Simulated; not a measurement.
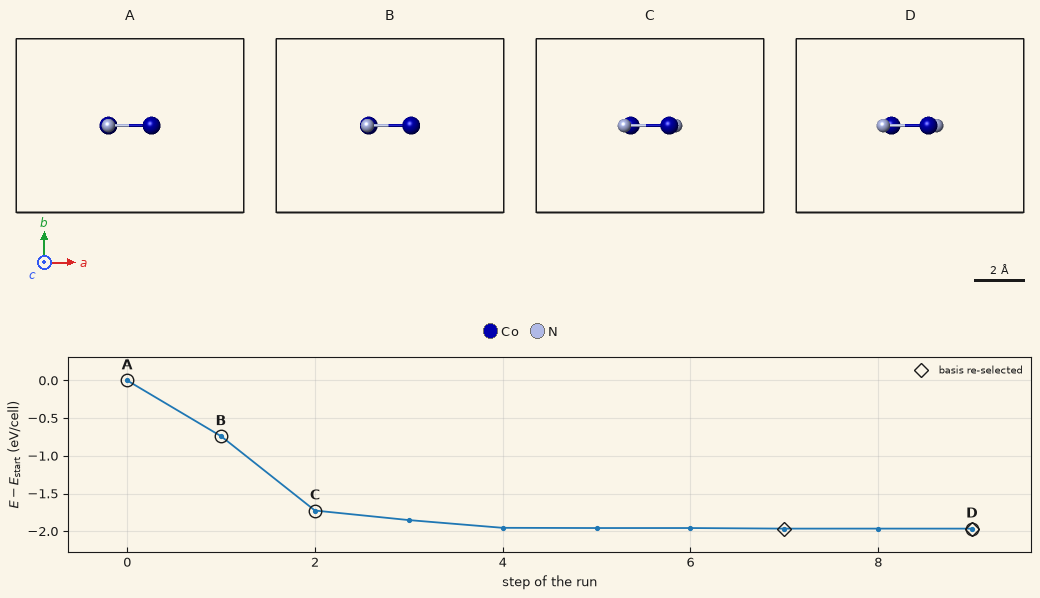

Frames of a relaxation of a wire of composition CoN, marked on the history of the run. Style: ball-and-stick. Shown: the 2 repeat of the cell, with the vacuum cut short, along the c axis.

Case: ladder chain of atoms.

Method: DFT PBE, scalar-relativistic, plane waves, PAW. (plane-wave cutoff 420 eV; k-point mesh 1 × 1 × 19; occupations gaussian; smearing width 0.05 eV; collinear spin; cell relaxed at fixed a, b, alpha, beta, gamma; force threshold 0.01 eV/Å; at most 45 steps)

Q: Describe the path.

A: The energy falls by 1.965 eV per cell of the calculation in 7 accepted moves (9 points after the start). Largest force component: 3.7 eV/Å at the start, 0.0067 eV/Å at the end. At 2 points the geometry stayed and the basis and grid were re-selected for the new cell (energy shift of 7.7 meV per cell of the calculation at most each time). The largest moves relative to the layer's centre, 0.21 Å, are those of N atoms. By element the largest moves are N 0.21 Å, Co 0.12 Å. Along the periodic axis the drawn cell goes c 6.622 → 6.845 Å (+3.4 %). Near-neighbour distances that change, for instance: Co–Co 2.400 → 2.269 Å, Co–N 1.655 → 1.743 Å, Co–N 1.738 → 1.820 Å. Among the angles between lasting bonds that change: N–Co–N 180.0° → 158.2°, Co–N–Co 180.0° → 158.2°, N–Co–Co 133.6° → 149.9°. The program noted that the starting moments weren't kept. The run may lie on a higher electronic state than the lowest, so the end point isn't shown to be the ground-state structure. Cost: 79 s on 2 threads of Intel(R) Xeon(R) 6975P-C (Granite Rapids), on a shared host, peak memory 0.72 GiB. Energy changes below include the shifts from bases selected anew. From step 0 to 1: N atoms move most (0.04 Å), energy −0.739 eV per cell of the calculation. From step 1 to 2: N atoms move most (0.12 Å), energy −0.986 eV per cell of the calculation. From step 2 to 9: N atoms move most (0.04 Å), energy −0.240 eV per cell of the calculation.

Limits of the set-up: the k-point mesh may be coarse for a cell with partly filled bands.
